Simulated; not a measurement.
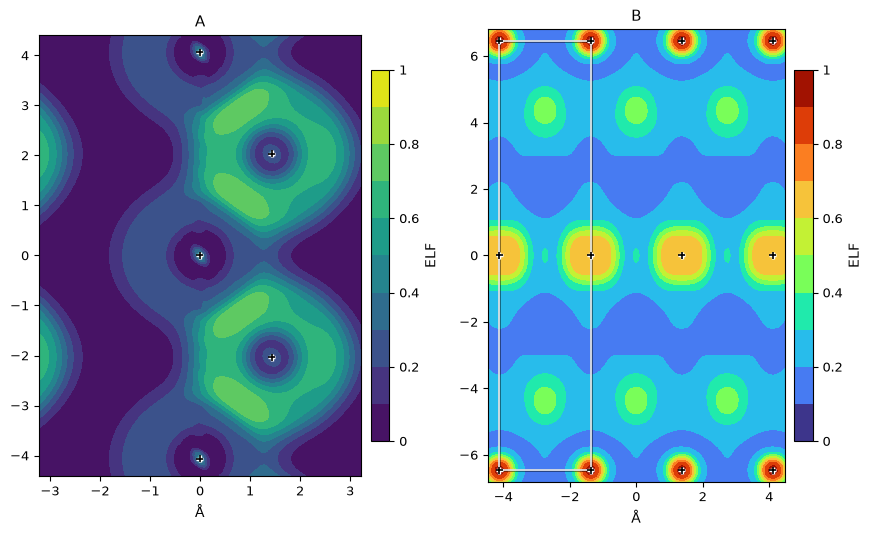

The electron localisation function of 2 systems, each on a plane through atoms (crosses mark nuclei in the plane).

Level of theory: DFT PBE, scalar-relativistic, plane waves, PAW.

System 1: CuPt, the (010) plane of the conventional cell. Space group R-3m; a structure from a database of computed crystals, not necessarily the ambient phase; computed without spin polarisation.

```
CELL_PARAMETERS angstrom
2.74217 0.00000 0.00000
-1.37108 2.37479 0.00000
0.00000 0.00000 12.92353
ATOMIC_POSITIONS crystal
Cu 0.00000 0.00000 0.00000
Cu 0.66667 0.33333 0.33333
Cu 0.33333 0.66667 0.66667
Pt 0.33333 0.66667 0.16667
Pt 0.00000 0.00000 0.50000
Pt 0.66667 0.33333 0.83333
```

System 2: GaAs, the (011) plane of the conventional cell. Space group F-43m.

```cif
data_structure
_symmetry_space_group_name_H-M 'P 1'
_symmetry_Int_Tables_number 1
_cell_length_a 5.7454
_cell_length_b 5.7454
_cell_length_c 5.7454
_cell_angle_alpha 90.000
_cell_angle_beta 90.000
_cell_angle_gamma 90.000
_cell_volume 189.65
loop_
_atom_site_label
_atom_site_type_symbol
_atom_site_fract_x
_atom_site_fract_y
_atom_site_fract_z
_atom_site_occupancy
Ga1 Ga 0.50000 0.50000 0.00000 1
Ga2 Ga 0.00000 0.50000 0.50000 1
Ga3 Ga 0.00000 0.00000 0.00000 1
Ga4 Ga 0.50000 0.00000 0.50000 1
As1 As 0.25000 0.75000 0.25000 1
As2 As 0.75000 0.75000 0.75000 1
As3 As 0.75000 0.25000 0.25000 1
As4 As 0.25000 0.25000 0.75000 1
```

**Match each panel to its system.**

Panel A is system 2, GaAs: the plane holds Ga and As. Ga–As (2.49 Å): the ELF peaks at about 0.80 between the atoms: a covalent bond. Panel B is system 1, CuPt: the plane holds Cu and Pt. Pt–Pt (2.74 Å): the ELF is about 0.30 at the midpoint: no shared electron pair shows on this line.

Wall-clock times with 2 atoms in the input: PBE single point, 48 s on one thread of Intel Xeon Platinum 8488C (Sapphire Rapids); PBE cell relaxation, 1.9 min on one thread of Intel Xeon Platinum 8259CL (Skylake/Cascade Lake). Launch command: `dft run input.yaml --threads 1 --pin off --max-ram 2560MiB --backend cpu --events-out ev --progress --plain --runs-dir out`. Each time covers all that its run computed. The hosts were shared, and the program was a development build.
